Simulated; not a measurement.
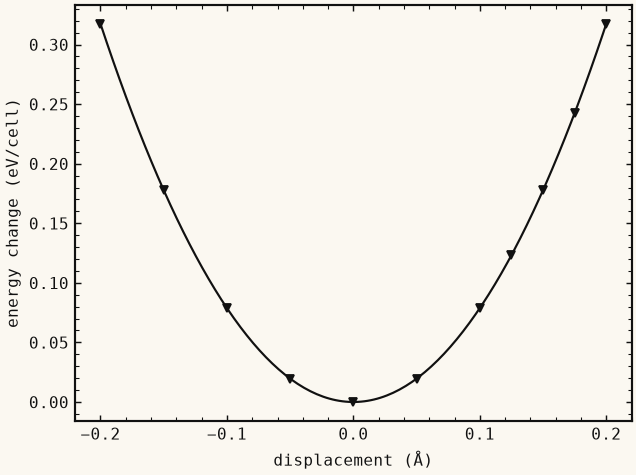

The plot gives the computed energy change against displacement.

Method: all atoms of one element of a crystal moved along a line, all else fixed, by plane-wave density functional theory with PAW datasets, free energies less that of the undisturbed cell, pressure positive in compression; scalar-relativistic. Level: PBEsol, no spin polarisation.

### For which of these solids was it computed?
A. InRh, Pm-3m (No. 221), 16.3 Å³/atom, moved element In, direction [-0.57735, -0.57735, -0.57735]
B. PtS₂, P-3m1 (No. 164), 18.3 Å³/atom, moved element S, direction [0.70711, -0.70711, 0.0]
C. SrAl₂H₂, P-3m1 (No. 164), 16.7 Å³/atom, moved element Sr, direction [0.0, 0.0, 1.0]

B, PtS₂: energy change from 0.0000 eV/cell to 0.3174 eV/cell. The others give: SrAl₂H₂, energy change from 0.0000 eV/cell to 0.0113 eV/cell; InRh, energy change from 0.00 eV/cell to 1.09 eV/cell.

For InRh, limits of the calculation: reference crystal is not relaxed.

For PtS₂, limits of the calculation: reference crystal is not relaxed.

For SrAl₂H₂, limits of the calculation: reference crystal is not relaxed.

Run times: 25 of the runs behind this (PBEsol single point; inputs of 2 to 5 atoms) took 5.3 to 63 s of wall time each (median 23 s), on one thread of Arm Neoverse V1. Launch command: `dft run input.yaml --threads 1 --pin off --max-ram 2560MiB --backend cpu --events-out ev --progress --plain --runs-dir out`. The hosts were shared, so the times are rough. The program was a development build.
